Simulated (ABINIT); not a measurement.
## Geometry relaxation, with input and output: AlGaP$_{2}$ (part 3 of 3)

Continued. System: AlGaP$_{2}$ (P-4m2, 4 atoms in the cell). Method: Kohn-Sham DFT of a periodic cell, PBEsol, JTH PAW PBE v2.0, no spin polarisation (ABINIT 10.8.3); cutoff 544.23 eV, 7×7×5 k-mesh, fermi-dirac of 0.05 eV. The structure derives from a Materials Project entry.

Geometry of the input (Å; fractional positions):
```
3.8655  0.0000  0.0000
0.0000  3.8655  0.0000
0.0000  0.0000  5.4556
Ga 0.0000  0.0000  0.0000
P  0.5000  0.0000  0.7496
P  0.0000  0.5000  0.2504
Al 0.5000  0.5000  0.5000
```

## Log, continued
```
 Cartesian coordinates (xcart) [bohr]
  0.00000000000000E+00  0.00000000000000E+00  4.57674270741747E-18
  3.65021289957648E+00  0.00000000000000E+00  7.73319232815728E+00
  0.00000000000000E+00  3.65021289957648E+00  2.57228566611726E+00
  3.65021289957648E+00  3.65021289957648E+00  5.15273899713727E+00
 Reduced coordinates (xred)
  0.00000000000000E+00  0.00000000000000E+00  4.44107756084695E-19
  5.00000000000000E-01  0.00000000000000E+00  7.50396277829485E-01
  0.00000000000000E+00  5.00000000000000E-01  2.49603722170515E-01
  5.00000000000000E-01  5.00000000000000E-01  5.00000000000000E-01
 Cartesian forces (fcart) [Ha/bohr]; max,rms= 8.30738E-06 3.39147E-06 (free atoms)
 -0.00000000000000E+00 -0.00000000000000E+00 -4.23516552012022E-22
 -0.00000000000000E+00 -0.00000000000000E+00  8.30737577654532E-06
 -0.00000000000000E+00 -0.00000000000000E+00 -8.30737577654532E-06
 -0.00000000000000E+00 -0.00000000000000E+00 -4.23516473627150E-22
 Gradient of E wrt nuclear positions in reduced coordinates (gred)
  0.00000000000000E+00  0.00000000000000E+00  4.36454050697092E-21
  0.00000000000000E+00  0.00000000000000E+00 -8.56114782553572E-05
  0.00000000000000E+00  0.00000000000000E+00  8.56114782553572E-05
  0.00000000000000E+00  0.00000000000000E+00  4.36453969917735E-21
 Scale of Primitive Cell (acell) [bohr]
  7.30042579915296E+00  7.30042579915296E+00  1.03054779942745E+01
 Real space primitive translations (rprimd) [bohr]
  7.30042579915296E+00  0.00000000000000E+00  0.00000000000000E+00
  0.00000000000000E+00  7.30042579915296E+00  0.00000000000000E+00
  0.00000000000000E+00  0.00000000000000E+00  1.03054779942745E+01
 Unitary Cell Volume (ucvol) [Bohr^3]=  5.49242989914816E+02
 Angles (23,13,12)= [degrees]
  9.00000000000000E+01  9.00000000000000E+01  9.00000000000000E+01
 Lengths [Bohr]
  7.30042579915296E+00  7.30042579915296E+00  1.03054779942745E+01
 Stress tensor in cartesian coordinates (strten) [Ha/bohr^3]
  1.08827381816237E-07  0.00000000000000E+00  0.00000000000000E+00
  0.00000000000000E+00  1.08827381815804E-07  0.00000000000000E+00
  0.00000000000000E+00  0.00000000000000E+00 -8.92023114362804E-07
 Total energy (etotal) [Ha]= -9.45492130565718E+01

 Difference of energy with previous step (new-old):
           Absolute (Ha)=-5.16054E-08
           Relative     =-5.45805E-10

--- Iteration: ( 5/60) Internal Cycle: (1/1)
--------------------------------------------------------------------------------

---SELF-CONSISTENT-FIELD CONVERGENCE--------------------------------------------

--- !BeginCycle
iteration_state: {dtset: 1, itime: 5, icycle: 1, }
solver: {iscf: 17, nstep: 100, nline: 4, wfoptalg: 10, }
tolerances: {tolvrs: 1.00E-09, }
...

     iter   Etot(hartree)      deltaE(h)  residm     nres2
 ETOT  1  -94.549213513313    -9.455E+01 2.163E-06 6.798E-05
 ETOT  2  -94.549213162130     3.512E-07 2.314E-06 5.787E-06
 ETOT  3  -94.549213115350     4.678E-08 8.500E-07 2.100E-06
 ETOT  4  -94.549213106654     8.696E-09 2.334E-06 1.257E-07
 ETOT  5  -94.549213108162    -1.508E-09 8.841E-07 1.686E-08
 ETOT  6  -94.549213108265    -1.028E-10 2.439E-06 2.299E-09
 ETOT  7  -94.549213108299    -3.378E-11 9.092E-07 1.205E-10

 At SCF step    7       nres2   =  1.21E-10 < tolvrs=  1.00E-09 =>converged.

 Cartesian components of stress tensor (hartree/bohr^3)
  sigma(1 1)=  3.45184696E-07  sigma(3 2)=  0.00000000E+00
  sigma(2 2)=  3.45184696E-07  sigma(3 1)=  0.00000000E+00
  sigma(3 3)= -3.98775150E-07  sigma(2 1)=  0.00000000E+00

--- !ResultsGS
iteration_state: {dtset: 1, itime: 5, icycle: 1, }
comment   : Summary of ground state results
lattice_vectors:
- [  7.3004063,   0.0000000,   0.0000000, ]
- [  0.0000000,   7.3004063,   0.0000000, ]
- [  0.0000000,   0.0000000,  10.3066699, ]
lattice_lengths: [   7.30041,    7.30041,   10.30667, ]
lattice_angles: [ 90.000,  90.000,  90.000, ] # degrees, (23, 13, 12)
lattice_volume:   5.4930358E+02
convergence: {deltae: -3.378E-11, res2:  1.205E-10, residm:  9.092E-07, diffor: null, }
etotal    :  -9.45492131E+01
entropy   :   0.00000000E+00
fermie    :   2.16566686E-01
cartesian_stress_tensor: # hartree/bohr^3
- [  3.45184696E-07,   0.00000000E+00,   0.00000000E+00, ]
- [  0.00000000E+00,   3.45184696E-07,   0.00000000E+00, ]
- [  0.00000000E+00,   0.00000000E+00,  -3.98775150E-07, ]
pressure_GPa:  -2.8597E-03
xred      :
- [  0.0000E+00,   0.0000E+00,   4.4222E-19, Ga]
- [  5.0000E-01,   0.0000E+00,   7.5041E-01,  P]
- [  0.0000E+00,   5.0000E-01,   2.4959E-01,  P]
- [  5.0000E-01,   5.0000E-01,   5.0000E-01, Al]
cartesian_forces: # hartree/bohr
- [ -0.00000000E+00,  -0.00000000E+00,   4.23516468E-22, ]
- [ -0.00000000E+00,  -0.00000000E+00,  -1.13184659E-05, ]
- [ -0.00000000E+00,  -0.00000000E+00,   1.13184659E-05, ]
- [ -0.00000000E+00,  -0.00000000E+00,   4.23516475E-22, ]
force_length_stats: {min:   4.23516468E-22, max:   1.13184659E-05, mean:   5.65923296E-06, }
...

 Integrated electronic density in atomic spheres:
 ------------------------------------------------
 Atom  Sphere_radius  Integrated_density
    1        2.10359         11.08338520
    2        1.60765          1.58714083
    3        1.60765          1.58714083
    4        1.90363          0.76999181

---OUTPUT-----------------------------------------------------------------------

 Cartesian coordinates (xcart) [bohr]
  0.00000000000000E+00  0.00000000000000E+00  4.55776406835041E-18
  3.65020313242458E+00  0.00000000000000E+00  7.73423015798309E+00
  0.00000000000000E+00  3.65020313242458E+00  2.57243975741586E+00
  3.65020313242458E+00  3.65020313242458E+00  5.15333495769948E+00
 Reduced coordinates (xred)
  0.00000000000000E+00  0.00000000000000E+00  4.42215003076868E-19
  5.00000000000000E-01  0.00000000000000E+00  7.50410192765324E-01
  0.00000000000000E+00  5.00000000000000E-01  2.49589807234676E-01
  5.00000000000000E-01  5.00000000000000E-01  5.00000000000000E-01
 Cartesian forces (fcart) [Ha/bohr]; max,rms= 1.13185E-05 4.62074E-06 (free atoms)
 -0.00000000000000E+00 -0.00000000000000E+00  4.23516468116351E-22
 -0.00000000000000E+00 -0.00000000000000E+00 -1.13184659212752E-05
 -0.00000000000000E+00 -0.00000000000000E+00  1.13184659212752E-05
 -0.00000000000000E+00 -0.00000000000000E+00  4.23516475464083E-22
 Gradient of E wrt nuclear positions in reduced coordinates (gred)
  0.00000000000000E+00  0.00000000000000E+00 -4.36504444061082E-21
  0.00000000000000E+00  0.00000000000000E+00  1.16655692199276E-04
  0.00000000000000E+00  0.00000000000000E+00 -1.16655692199276E-04
  0.00000000000000E+00  0.00000000000000E+00 -4.36504451634147E-21
 Scale of Primitive Cell (acell) [bohr]
  7.30040626484916E+00  7.30040626484916E+00  1.03066699153990E+01
 Real space primitive translations (rprimd) [bohr]
  7.30040626484916E+00  0.00000000000000E+00  0.00000000000000E+00
  0.00000000000000E+00  7.30040626484916E+00  0.00000000000000E+00
  0.00000000000000E+00  0.00000000000000E+00  1.03066699153990E+01
 Unitary Cell Volume (ucvol) [Bohr^3]=  5.49303575163136E+02
 Angles (23,13,12)= [degrees]
  9.00000000000000E+01  9.00000000000000E+01  9.00000000000000E+01
 Lengths [Bohr]
  7.30040626484916E+00  7.30040626484916E+00  1.03066699153990E+01
 Stress tensor in cartesian coordinates (strten) [Ha/bohr^3]
  3.45184695602031E-07  0.00000000000000E+00  0.00000000000000E+00
  0.00000000000000E+00  3.45184695602031E-07  0.00000000000000E+00
  0.00000000000000E+00  0.00000000000000E+00 -3.98775149523106E-07
 Total energy (etotal) [Ha]= -9.45492131082986E+01

 Difference of energy with previous step (new-old):
           Absolute (Ha)=-5.17268E-08
           Relative     =-5.47089E-10

 At Broyd/MD step   5, gradients are converged :
  max grad (force/stress) = 3.9878E-05 < tolmxf= 5.0000E-05 ha/bohr (free atoms)

================================================================================

 ----iterations are completed or convergence reached----

 Mean square residual over all n,k,spin=   17.839E-10; max=  90.923E-08
 reduced coordinates (array xred) for    4 atoms
       0.000000000000      0.000000000000      0.000000000000
       0.500000000000      0.000000000000      0.750410192765
       0.000000000000      0.500000000000      0.249589807235
       0.500000000000      0.500000000000      0.500000000000
 rms dE/dt=  4.7624E-05; max dE/dt=  1.1666E-04; dE/dt below (all hartree)
    1       0.000000000000      0.000000000000      0.000000000000
    2       0.000000000000      0.000000000000      0.000116655692
    3       0.000000000000      0.000000000000     -0.000116655692
    4       0.000000000000      0.000000000000     -0.000000000000

 cartesian coordinates (angstrom) at end:
    1      0.00000000000000     0.00000000000000     0.00000000000000
    2      1.93160431153541     0.00000000000000     4.09277834070677
    3      0.00000000000000     1.93160431153541     1.36127649512181
    4      1.93160431153541     1.93160431153541     2.72702741791429

 cartesian forces (hartree/bohr) at end:
    1     -0.00000000000000    -0.00000000000000     0.00000000000000
    2     -0.00000000000000    -0.00000000000000    -0.00001131846592
    3     -0.00000000000000    -0.00000000000000     0.00001131846592
    4     -0.00000000000000    -0.00000000000000     0.00000000000000
 frms,max,avg= 4.6207444E-06 1.1318466E-05   0.000E+00  0.000E+00  0.000E+00 h/b

 cartesian forces (eV/Angstrom) at end:
    1     -0.00000000000000    -0.00000000000000     0.00000000000000
    2     -0.00000000000000    -0.00000000000000    -0.00058201891873
    3     -0.00000000000000    -0.00000000000000     0.00058201891873
    4     -0.00000000000000    -0.00000000000000     0.00000000000000
 frms,max,avg= 2.3760823E-04 5.8201892E-04   0.000E+00  0.000E+00  0.000E+00 e/A
 length scales=  7.300406264849  7.300406264849 10.306669915399 bohr
              =  3.863208623071  3.863208623071  5.454054835829 angstroms
 Fermi (or HOMO) energy (hartree) =   0.21657   Average Vxc (hartree)=  -0.34406
 Eigenvalues (hartree) for nkpt=  30  k points:
 kpt#   1, nband= 17, wtk=  0.00408, kpt=  0.0000  0.0000  0.0000 (reduced coord)
  -0.33921   -0.33596   -0.33596   -0.33426   -0.33307   -0.25261   -0.15364   -0.03302
   0.10033    0.10033    0.18774    0.18929    0.18929    0.24579    0.25381    0.28983
   0.34212
      occupation numbers for kpt#   1
   2.00000    2.00000    2.00000    2.00000    2.00000    2.00000    2.00000    2.00000
   2.00000    2.00000    2.00000    2.00000    2.00000    0.00000    0.00000    0.00000
   0.00000
 prteigrs : prtvol=0 or 1, do not print more k-points.

--- !EnergyTerms
iteration_state     : {dtset: 1, itime: 5, icycle: 1, }
comment             : Components of total free energy in Hartree
kinetic             :  1.07993268181410E+01
hartree             :  3.39355927581249E+01
xc                  : -7.15439985660786E+00
Ewald energy        : -5.12155245365540E+01
psp_core            :  9.87091321339716E-01
local_psp           : -8.61436964678344E+01
PAW spherical_terms :  4.24239243075708E+00
internal            : -9.45492175326336E+01
'-kT*entropy'       : -6.59760358418895E-10
total_energy        : -9.45492175332933E+01
total_energy_eV     : -2.57281527755372E+03
...

--- !EnergyTermsDC
iteration_state     : {dtset: 1, itime: 5, icycle: 1, }
comment             : '"Double-counting" decomposition of free energy'
band_energy         : -3.14583031108421E+00
Ewald energy        : -5.12155245365540E+01
psp_core            :  9.87091321339716E-01
xc_dc               : -3.31358948395079E+01
PAW spherical_terms : -8.03905474183236E+00
internal            : -9.45492131076388E+01
'-kT*entropy'       : -6.59760358418895E-10
total_energy_dc     : -9.45492131082986E+01
total_energy_dc_eV  : -2.57281515714348E+03
...

--- !EnergyTermsWithPAWCore
iteration_state     : {dtset: 1, itime: 5, icycle: 1, }
comment             : 'Components of total free energy, including PAW core contributions'
Total energy        : -2.86804745079806E+03
Total energy DC     : -2.86804744637306E+03
Total energy (eV)   : -7.80435469554671E+04
Total energy DC (eV): -7.80435468350569E+04
...

 rms coord change=  3.2717E-04   atom, delta coord (reduced):
     1        0.000000000000      0.000000000000      0.000000000000
     2        0.000000000000      0.000000000000      0.000801392765
     3        0.000000000000      0.000000000000     -0.000801392765
     4        0.000000000000      0.000000000000      0.000000000000

 Cartesian components of stress tensor (hartree/bohr^3)
  sigma(1 1)=  3.45184696E-07  sigma(3 2)=  0.00000000E+00
  sigma(2 2)=  3.45184696E-07  sigma(3 1)=  0.00000000E+00
  sigma(3 3)= -3.98775150E-07  sigma(2 1)=  0.00000000E+00

-Cartesian components of stress tensor (GPa)         [Pressure= -2.8597E-03 GPa]
- sigma(1 1)=  1.01556844E-02  sigma(3 2)=  0.00000000E+00
- sigma(2 2)=  1.01556844E-02  sigma(3 1)=  0.00000000E+00
- sigma(3 3)= -1.17323700E-02  sigma(2 1)=  0.00000000E+00

== END DATASET(S) ==============================================================
================================================================================

 -outvars: echo values of variables after computation  --------
            acell      7.3004062648E+00  7.3004062648E+00  1.0306669915E+01 Bohr
           etotal     -9.4549213108E+01
            fcart     -0.0000000000E+00 -0.0000000000E+00  4.2351646812E-22
                      -0.0000000000E+00 -0.0000000000E+00 -1.1318465921E-05
                      -0.0000000000E+00 -0.0000000000E+00  1.1318465921E-05
                      -0.0000000000E+00 -0.0000000000E+00  4.2351647546E-22
           strten      3.4518469560E-07  3.4518469560E-07 -3.9877514952E-07
                       0.0000000000E+00  0.0000000000E+00  0.0000000000E+00
           xangst      0.0000000000E+00  0.0000000000E+00  2.4118648760E-18
                       1.9316043115E+00  0.0000000000E+00  4.0927783407E+00
                       0.0000000000E+00  1.9316043115E+00  1.3612764951E+00
                       1.9316043115E+00  1.9316043115E+00  2.7270274179E+00
             xred      0.0000000000E+00  0.0000000000E+00  4.4221500308E-19
                       5.0000000000E-01  0.0000000000E+00  7.5041019277E-01
                       0.0000000000E+00  5.0000000000E-01  2.4958980723E-01
                       5.0000000000E-01  5.0000000000E-01  5.0000000000E-01
 Calculation completed.
```

## Trajectory as extended XYZ (Å, eV, eV/Å), 5 frames, from step=0 to step=4
```
4
Lattice="3.8655 0.0000 0.0000 0.0000 3.8655 0.0000 0.0000 0.0000 5.4556" Properties=species:S:1:pos:R:3:forces:R:3 step=0 energy=-2572.81485
Ga    0.0000    0.0000    0.0000    0.0000   0.0000   0.0000
P     1.9327    0.0000    4.0896    0.0000   0.0000   0.0606
P     0.0000    1.9327    1.3660    0.0000   0.0000  -0.0606
Al    1.9327    1.9327    2.7278    0.0000   0.0000   0.0000
4
Lattice="3.8650 0.0000 0.0000 0.0000 3.8650 0.0000 0.0000 0.0000 5.4550" Properties=species:S:1:pos:R:3:forces:R:3 step=1 energy=-2572.81494
Ga    0.0000    0.0000    0.0000    0.0000   0.0000   0.0000
P     1.9325    0.0000    4.0897    0.0000   0.0000   0.0520
P     0.0000    1.9325    1.3653    0.0000   0.0000  -0.0520
Al    1.9325    1.9325    2.7275    0.0000   0.0000   0.0000
4
Lattice="3.8631 0.0000 0.0000 0.0000 3.8631 0.0000 0.0000 0.0000 5.4530" Properties=species:S:1:pos:R:3:forces:R:3 step=2 energy=-2572.81515
Ga    0.0000    0.0000    0.0000    0.0000   0.0000   0.0000
P     1.9316    0.0000    4.0918    0.0000   0.0000   0.0019
P     0.0000    1.9316    1.3612    0.0000   0.0000  -0.0019
Al    1.9316    1.9316    2.7265    0.0000   0.0000   0.0000
4
Lattice="3.8632 0.0000 0.0000 0.0000 3.8632 0.0000 0.0000 0.0000 5.4534" Properties=species:S:1:pos:R:3:forces:R:3 step=3 energy=-2572.81516
Ga    0.0000    0.0000    0.0000    0.0000   0.0000   0.0000
P     1.9316    0.0000    4.0922    0.0000   0.0000   0.0004
P     0.0000    1.9316    1.3612    0.0000   0.0000  -0.0004
Al    1.9316    1.9316    2.7267    0.0000   0.0000   0.0000
4
Lattice="3.8632 0.0000 0.0000 0.0000 3.8632 0.0000 0.0000 0.0000 5.4541" Properties=species:S:1:pos:R:3:forces:R:3 step=4 energy=-2572.81516
Ga    0.0000    0.0000    0.0000    0.0000   0.0000   0.0000
P     1.9316    0.0000    4.0928    0.0000   0.0000  -0.0006
P     0.0000    1.9316    1.3613    0.0000   0.0000   0.0006
Al    1.9316    1.9316    2.7270    0.0000   0.0000   0.0000
```

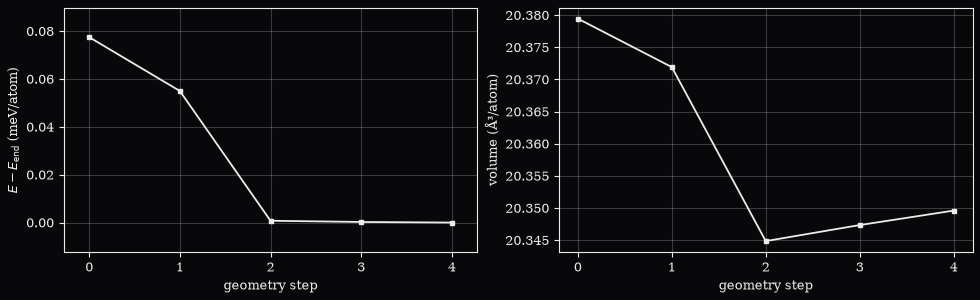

**Figure 1.** Progress of the relaxation, step by step (steps are counted from 0). Over 4 geometry steps the energy falls by 0.1 meV per atom. The largest force component goes from 0.061 to 0.00058 eV/Å. The largest moves relative to the cell, 0.004 Å, are those of P2 and P3. Ga and Al stay in place.  (Atoms are counted from 1 in the order of the input.)

## Key numbers

```json
{"quantity": "outcome", "value": "converged"}
{"quantity": "space group (tolerance 0.01 Å)", "value": "P-4m2 (115)"}
{"quantity": "electrons treated", "value": "26"}
{"quantity": "free energy", "value": "−2572.8152 eV"}
{"quantity": "Fermi energy", "value": "5.893 eV"}
{"quantity": "gap on the k-point mesh", "value": "1.50 eV"}
{"quantity": "pressure", "value": "0.00 GPa"}
{"quantity": "final volume", "value": "81.40 Å³"}
{"quantity": "largest force (length of the vector) at the end", "value": "0.001 eV/Å"}
{"quantity": "final cell", "value": "a = 3.863 Å, b = 3.863 Å, c = 5.454 Å, α = 90.00°, β = 90.00°, γ = 90.00°"}
{"quantity": "hardware", "value": "1 thread of Intel Xeon @ 2.50GHz (Skylake/Cascade Lake), 64 GiB of memory available, shared host"}
{"quantity": "wall time", "value": "4.3 min"}
{"quantity": "peak memory", "value": "0.17 GiB"}
```
